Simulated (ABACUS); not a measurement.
**Run report: SiC, geometry relaxation (part 1 of 2)**

System: SiC (F-43m, 2 atoms in the cell).
Method: Kohn-Sham DFT of a periodic cell, SCAN, SG15 ONCV 1.2 PBE, no spin polarisation (ABACUS 3.10.1).

The structure derives from an entry of the Crystallography Open Database.

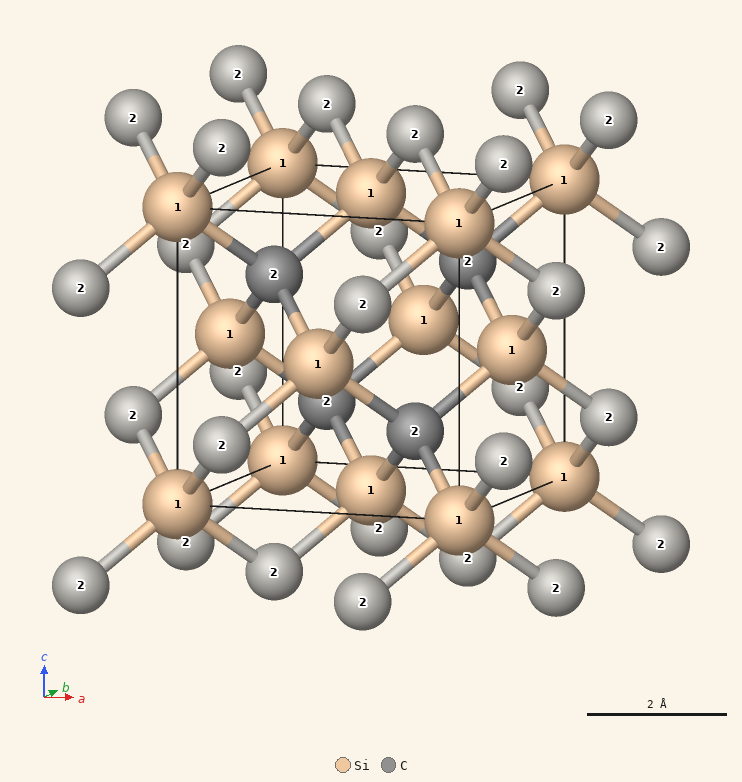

Fig. 1: The input geometry (ball-and-stick view of the cell 4 times as large as that of the calculation, set on its symmetry axes, seen slightly off an axis; neighbours outside the cell are drawn fainter; atoms are numbered from 1 in the order of the input).

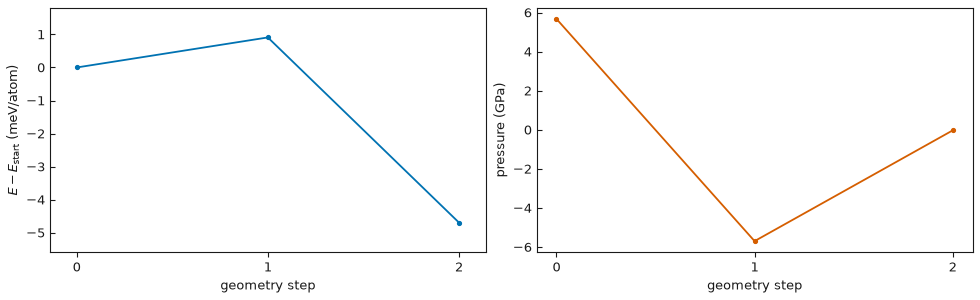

Fig. 2: Progress of the relaxation, step by step (steps are counted from 0).

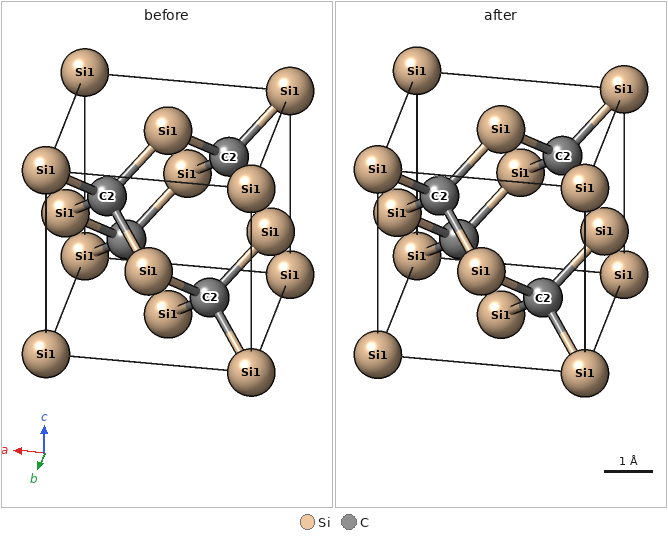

Fig. 3: Before (left) and after (right) the relaxation, at one scale (ball-and-stick view of the cell 4 times as large as that of the calculation, set on its symmetry axes, seen at an oblique angle). After 2 geometry steps the energy has fallen by 4.7 meV per atom. All forces vanish by symmetry, so only the cell relaxes. Pressure: 5.67 GPa at the start and −0.03 GPa at the end. No atom moves by more than 0.005 Å relative to the cell. The drawn cell changes as follows: a = b = c 4.358 → 4.396 Å (+0.9 %); the volume changes by +2.6 %. Among the contacts that change: Si1–C2 1.887 → 1.903 Å. The space group stays F-43m (No. 216). (Atoms are counted from 1 in the order of the input.)

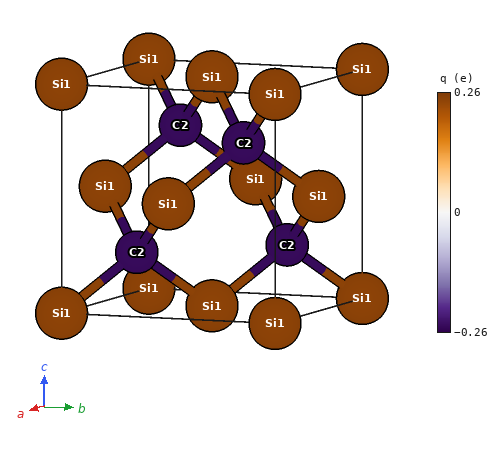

Fig. 4: Mulliken charges, as the colour of each atom (ball-and-stick view of the cell 4 times as large as that of the calculation, set on its symmetry axes, seen slightly off an axis; atoms are numbered from 1 in the order of the input). By element: Si +0.25 and C −0.25 e.

The input that produced these results follows, with the program's output.

## Input file
```
INPUT_PARAMETERS
suffix              SiC
calculation         cell-relax
basis_type          lcao
pseudo_dir          ./
orbital_dir         ./
latname             fcc
symmetry            1
dft_functional      scan
ecutwfc             100
pseudo_rcut         10
nspin               1
nbands              8
ks_solver           genelpa
smearing_method     fd
smearing_sigma      0.00367493
scf_thr             1e-07
scf_nmax            100
mixing_type         broyden
mixing_beta         0.7
cal_force           1
cal_stress          1
mixing_tau          1
out_mul             1
relax_nmax          60
force_thr_ev        0.02
relax_method        cg
out_stru            1
stress_thr          0.5
```

## File STRU
```
ATOMIC_SPECIES
Si 28.0850 Si_ONCV_PBE-1.2.upf
C 12.0110 C_ONCV_PBE-1.2.upf

NUMERICAL_ORBITAL
Si_confined-atom_7au_2s2p1d.orb
C_confined-atom_6au_2s2p1d.orb

LATTICE_CONSTANT
8.2354264511

ATOMIC_POSITIONS
Direct

Si
0.0
1
0.0000000000 0.0000000000 0.0000000000 1 1 1

C
0.0
1
0.2500000000 0.2500000000 0.2500000000 1 1 1
```

## File KPT
```
K_POINTS
0
Gamma
7 7 7 0 0 0
```

Run as:
```bash
OMP_NUM_THREADS=1 mpirun -np 4 abacus > log
```

## What the program printed
```
ABACUS v3.10.1

               Atomic-orbital Based Ab-initio Computation at UStc

 ------------------------------------------------------------------------------------

 READING GENERAL INFORMATION
                           global_out_dir = OUT.SiC/
                           global_in_card = INPUT
                               pseudo_dir = ./
                              orbital_dir = ./
                                    DSIZE = 4
                                    GSIZE = 1

 READING UNITCELL INFORMATION
                                    ntype = 2
                  lattice constant (Bohr) = 8.23543
              lattice constant (Angstrom) = 4.358

 READING ATOM TYPE 1
                               atom label = Si
                      L=0, number of zeta = 2
                      L=1, number of zeta = 2
                      L=2, number of zeta = 1
             number of atom for this type = 1

 READING ATOM TYPE 2
                               atom label = C
                      L=0, number of zeta = 2
                      L=1, number of zeta = 2
                      L=2, number of zeta = 1
             number of atom for this type = 1

                        TOTAL ATOM NUMBER = 2
DIRECT COORDINATES
    atom                   x                   y                   z     mag                  vx                  vy                  vz
taud_Si1            0.0000000000        0.0000000000        0.0000000000  0.0000        0.0000000000        0.0000000000        0.0000000000
taud_C1            0.2500000000        0.2500000000        0.2500000000  0.0000        0.0000000000        0.0000000000        0.0000000000

                          Volume (Bohr^3) = 139.636
                             Volume (A^3) = 20.6919

 Lattice vectors: (Cartesian coordinate: in unit of a_0)
                 -0.5                  +0                +0.5
                   +0                +0.5                +0.5
                 -0.5                +0.5                  +0
 Reciprocal vectors: (Cartesian coordinate: in unit of 2 pi/a_0)
                   -1                  -1                  +1
                   +1                  +1                  +1
                   -1                  +1                  -1
 The esolver type has been set to : ksdft_lcao

                PAO radial cut off (Bohr) = 10

 Read in pseudopotential file is Si_ONCV_PBE-1.2.upf
                     pseudopotential type = NC
          exchange-correlation functional = PBE
                 nonlocal core correction = 0
                        valence electrons = 4
                                     lmax = 1
                           number of zeta = 0
                     number of projectors = 4
                           L of projector = 0
                           L of projector = 0
                           L of projector = 1
                           L of projector = 1
 XC functional updated to : scan
          exchange-correlation functional = SCAN
                PAO radial cut off (Bohr) = 10

 Read in pseudopotential file is C_ONCV_PBE-1.2.upf
                     pseudopotential type = NC
          exchange-correlation functional = PBE
                 nonlocal core correction = 0
                        valence electrons = 4
                                     lmax = 1
                           number of zeta = 0
                     number of projectors = 4
                           L of projector = 0
                           L of projector = 0
                           L of projector = 1
                           L of projector = 1
 XC functional updated to : scan
          exchange-correlation functional = SCAN
     initial pseudo atomic orbital number = 0

 SETUP THE ELECTRONS NUMBER
            electron number of element Si = 4
      total electron number of element Si = 4
             electron number of element C = 4
       total electron number of element C = 4
            AUTOSET number of electrons:  = 8
                           occupied bands = 4
                                   NLOCAL = 26
                                   NBANDS = 8
                                   NBANDS = 8
                                   NLOCAL = 26

 SETUP THE PLANE WAVE BASIS
 energy cutoff for charge/potential (unit:Ry) = 400
            fft grid for charge/potential = [ 40, 40, 40 ]
                        fft grid division = [ 5, 5, 5 ]
        big fft grid for charge/potential = [ 8, 8, 8 ]
                                     nbxx = 128
                                     nrxx = 16000

 SETUP PLANE WAVES FOR CHARGE/POTENTIAL
                    number of plane waves = 18883
                         number of sticks = 931

 PARALLEL PW FOR CHARGE/POTENTIAL
     PROC   COLUMNS(POT)             PW
        1            233           4721
        2            232           4721
        3            233           4721
        4            233           4720
 --------------- sum -------------------
        4            931          18883
                            number of |g| = 230
                                  max |g| = 684
                                  min |g| = 3

----------- Double Check Mixing Parameters Begin ------------
mixing_type: broyden
mixing_beta: 0.7
mixing_gg0: 1
mixing_gg0_min: 0.1
mixing_ndim: 8
----------- Double Check Mixing Parameters End ------------

 LATTICE VECTORS: (CARTESIAN COORDINATE: IN UNIT OF A0)
                 -0.5                  +0                +0.5
                   +0                +0.5                +0.5
                 -0.5                +0.5                  +0
                       right hand lattice = 1
                                   NORM_A = 0.707107
                                   NORM_B = 0.707107
                                   NORM_C = 0.707107
                           ALPHA (DEGREE) = 60
                           BETA  (DEGREE) = 60
                           GAMMA (DEGREE) = 60

 The lattice vectors have been changed (STRU_SIMPLE.cif)

(for optimal symmetric configuration:)
                             BRAVAIS TYPE = 3
                     BRAVAIS LATTICE NAME = 03. Cubic F (face-centered)
                                    ibrav = 3
                                    IBRAV = 3
                                  BRAVAIS = FACE CENTERED CUBIC
                       LATTICE CONSTANT A = 1
Original cell was already a primitive cell.
                        ROTATION MATRICES = 48
              PURE POINT GROUP OPERATIONS = 24
                   SPACE GROUP OPERATIONS = 24
                                       C2 = 3
                                       C3 = 8
                                       C4 = 0
                                       C6 = 0
                                       S1 = 6
                                       S3 = 0
                                       S4 = 6
                                       S6 = 0
                              POINT GROUP = T_d
                                       C2 = 3
                                       C3 = 8
                                       C4 = 0
                                       C6 = 0
                                       S1 = 6
                                       S3 = 0
                                       S4 = 6
                                       S6 = 0
               POINT GROUP IN SPACE GROUP = T_d

 SETUP K-POINTS
                                    nspin = 1
                   Input type of k points = Monkhorst-Pack(Gamma)
                                   nkstot = 343
                       right hand lattice = 1
(for reciprocal lattice: )
                             BRAVAIS TYPE = 2
                     BRAVAIS LATTICE NAME = 02. Cubic I (body-centered)
                                    ibrav = 2
                       right hand lattice = 1
(for k-lattice: )
                             BRAVAIS TYPE = 2
                     BRAVAIS LATTICE NAME = 02. Cubic I (body-centered)
                                    ibrav = 2
                       right hand lattice = 1
                        ROTATION MATRICES = 48
                               nkstot_ibz = 20
K-POINTS REDUCTION ACCORDING TO SYMMETRY
     IBZ    DIRECT_X    DIRECT_Y    DIRECT_Z  WEIGHT  ibz2bz
       1  0.00000000  0.00000000  0.00000000  0.0029       0
       2  0.14285714  0.14285714  0.14285714  0.0233       1
       3  0.28571429  0.28571429  0.28571429  0.0233       2
       4  0.42857143  0.42857143  0.42857143  0.0233       3
       5  0.14285714  0.14285714  0.00000000  0.0175       8
       6  0.28571429  0.14285714  0.28571429  0.0700       9
       7  0.42857143  0.28571429  0.42857143  0.0700      10
       8 -0.42857143  0.42857143  0.42857143  0.0700      11
       9  0.42857143  0.28571429  0.28571429  0.0700      12
      10  0.28571429  0.14285714  0.14285714  0.0350      13
      11  0.28571429  0.28571429  0.00000000  0.0175      16
      12  0.42857143  0.42857143  0.14285714  0.0700      17
      13 -0.28571429  0.42857143  0.42857143  0.0700      18
      14 -0.42857143  0.28571429  0.28571429  0.0350      19
      15  0.42857143  0.42857143  0.00000000  0.0175      24
      16 -0.14285714  0.42857143  0.42857143  0.0350      25
      17  0.42857143  0.28571429  0.14285714  0.0700      66
      18 -0.42857143  0.42857143  0.28571429  0.1399      67
      19 -0.42857143  0.42857143  0.14285714  0.0700      74
      20 -0.28571429  0.42857143  0.28571429  0.0700      75

                               nkstot now = 20
[... K-POINTS DIRECT COORDINATES: 20 rows ...]

           k-point number in this process = 20
       minimum distributed K point number = 20
[... stars of the k points ...]

[... K-POINTS CARTESIAN COORDINATES: 20 rows ...]

[... K-POINTS DIRECT COORDINATES: 20 rows ...]

 SETUP PLANE WAVES FOR WAVE FUNCTIONS
     energy cutoff for wavefunc (unit:Ry) = 100
              fft grid for wave functions = [ 40, 40, 40 ]
                    number of plane waves = 3215
                         number of sticks = 295

 PARALLEL PW FOR WAVE FUNCTIONS
     PROC   COLUMNS(POT)             PW
        1             73            804
        2             74            804
        3             74            803
        4             74            804
 --------------- sum -------------------
        4            295           3215

 SET NONLOCAL PSEUDOPOTENTIAL PROJECTORS
 SET NONLOCAL PSEUDOPOTENTIAL PROJECTORS
 max number of nonlocal projetors among all species is 4

 -------------------------------------------
 STEP OF RELAXATION : 1
 -------------------------------------------

 SETUP SEARCHING RADIUS FOR PROGRAM TO SEARCH ADJACENT ATOMS
                  longest orb rcut (Bohr) = 7
   longest nonlocal projector rcut (Bohr) = 3.64
                     search radius (Bohr) = 21.3
              searching radius is (Bohr)) = 21.3
         searching radius unit is (Bohr)) = 8.24
                         PeriodicBoundary = 1
                        Radius(unit:lat0) = 2.58
                                   glayer = [ 6, 6, 6 ]
                             glayer_minus = [ 5, 5, 5 ]

Find the coordinate range of the input atom(unit:lat0).
                                  min_tau = [ -5.25, -5, -5 ]
                                  max_tau = [ 5, 5.25, 5.25 ]
                                BoxNumber = [ 11, 11, 11 ]

 SETUP EXTENDED REAL SPACE GRID FOR GRID INTEGRATION
                          real space grid = [ 40, 40, 40 ]
                 big cell numbers in grid = [ 8, 8, 8 ]
             meshcell numbers in big cell = [ 5, 5, 5 ]
                        extended fft grid = [ 12, 12, 12 ]
                dimension of extened grid = [ 33, 33, 33 ]
                            UnitCellTotal = 125
              Atom number in sub-FFT-grid = 2
    Local orbitals number in sub-FFT-grid = 26
                                ParaV.nnr = 34629
                                 init_chg = atomic

 LCAO ALGORITHM --------------- ION=   1  ELEC=   1--------------------------------

 Density error is 0.255581605435
----------------------------------------------------------
     Energy           Rydberg                 eV
----------------------------------------------------------
 E_KohnSham     -19.1739074286       -260.8743939536
 E_Harris       -18.0604385321       -245.7248724150
 E_Fermi        0.7073956562         9.6246116654
----------------------------------------------------------

 LCAO ALGORITHM --------------- ION=   1  ELEC=   2--------------------------------

 Density error is 0.083268297279
----------------------------------------------------------
     Energy           Rydberg                 eV
----------------------------------------------------------
 E_KohnSham     -19.2745706717       -262.2439876385
 E_Harris       -19.6490046673       -267.3384235033
 E_Fermi        0.7681638071         10.4514047744
----------------------------------------------------------

 LCAO ALGORITHM --------------- ION=   1  ELEC=   3--------------------------------

 Density error is 0.0261182985323
----------------------------------------------------------
     Energy           Rydberg                 eV
----------------------------------------------------------
 E_KohnSham     -19.2824525487       -262.3512260768
 E_Harris       -19.2763160803       -262.2677351404
 E_Fermi        0.7543153011         10.2629861836
----------------------------------------------------------

 LCAO ALGORITHM --------------- ION=   1  ELEC=   4--------------------------------

 Density error is 0.00206506008496
----------------------------------------------------------
     Energy           Rydberg                 eV
```
